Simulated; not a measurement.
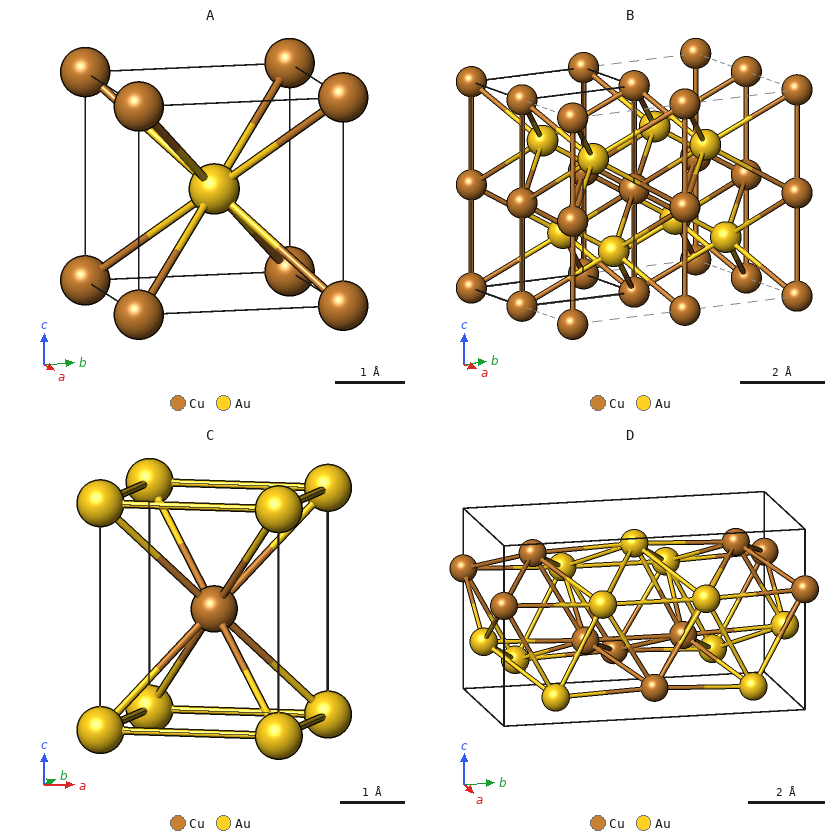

Four structures of CuAu, each relaxed to rest (conventional cells in solid outline, small ones repeated, each panel with its own scale). Method: DFT PBE, scalar-relativistic, plane waves, PAW, without spin polarisation.

Question: What are the structures shown?

Answer: A: caesium chloride (CsCl, B2) type, Pm-3m; B: nickel arsenide (NiAs) type, P6_3/mmc; C: CuAu (L1₀) type, P4/mmm; D: 12 atoms a cell on a base-centred orthorhombic lattice, Amm2.

Question: Which of these is lowest in energy, and how far above it do the others lie?

Answer: C, then A (+9 meV/atom), D (+41 meV/atom) and B (+220 meV/atom), energies at zero smearing.

Question: Collect the results in a table.

Answer:
| panel | structure | E − E(lowest) (meV/atom) | volume (Å³/atom) | gap (eV) |
| --- | --- | --- | --- | --- |
| C | P4/mmm | 0 | 15.0 | metal |
| A | Pm-3m | 9 | 15.0 | metal |
| D | Amm2 | 41 | 15.2 | metal |
| B | P6_3/mmc | 220 | 16.9 | metal |

Some of these may be structure types tried for this composition rather than known phases, and the most stable form need not be among them. Gaps are taken on the k-mesh, the band path or extra points of each run.

Run times: 4 timed runs behind this (PBE cell relaxation; inputs of 2 to 6 atoms) took 24 s to 12 min of wall time each, on one thread of Arm Neoverse V2 or Intel Xeon Platinum 8488C (Sapphire Rapids), where recorded. Some hosts were shared, so the times are rough. The program was a development build.
